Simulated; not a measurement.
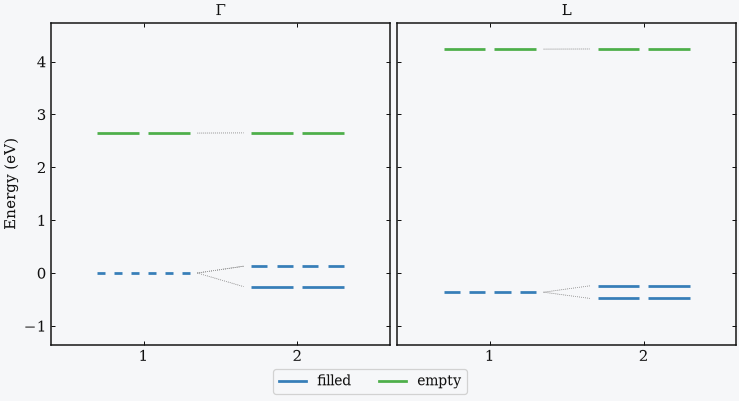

Levels at Γ and L, each bar one state with spin counted. Zero is the valence top without spin-orbit coupling, and the two sets are aligned on the mean of the six top valence states at Γ.

System: zincblende MgSe, space group F-43m, 2 atoms in the primitive cell, relaxed with r2SCAN; cubic a = 5.947 Å. Run without spin-orbit coupling: PBE, built-in PAW set, 8×8×8 k mesh, 420 eV cutoff, Fermi-Dirac smearing of 0.02 eV. Run with it: PBE, built-in PAW set, 8×8×8 k mesh, 420 eV cutoff, fixed occupations. Neither carries moments.

### Which column includes spin-orbit coupling?

Column 2: it splits levels that are degenerate in column 1.

### How does spin-orbit coupling split the valence top at Γ?

The threefold valence top at Γ (six states with spin) splits into a fourfold level on top and a twofold one 0.39 eV below it, the split-off level.

### What happens to the direct gaps?

The vertical gap goes from 2.65 to 2.52 eV at Γ and from 4.60 to 4.48 eV at L. A third of the splitting is 0.13 eV, which accounts for the change at Γ: the fourfold level rises by about that much.

### And the smallest gap over all k points computed?

It narrows from 2.65 eV (valence top at Γ, conduction bottom at Γ) to 2.52 eV.

LDA, GGA and most meta-GGA functionals understate gaps. The usual form of MgSe is rocksalt.

Time and hardware: of two timed runs behind this (inputs of 2 atoms), the shorter needed 4 s of wall time and the longer 13 s, on 2 threads of Arm Neoverse N1. Of these: PBE band structure, 4 s. Launch command: `dft run input.yaml --threads 2 --pin off --max-ram 2211MiB --backend cpu --events-out ev --progress --plain --runs-dir out`. The hosts were shared, so the times are rough. The program was a development build.
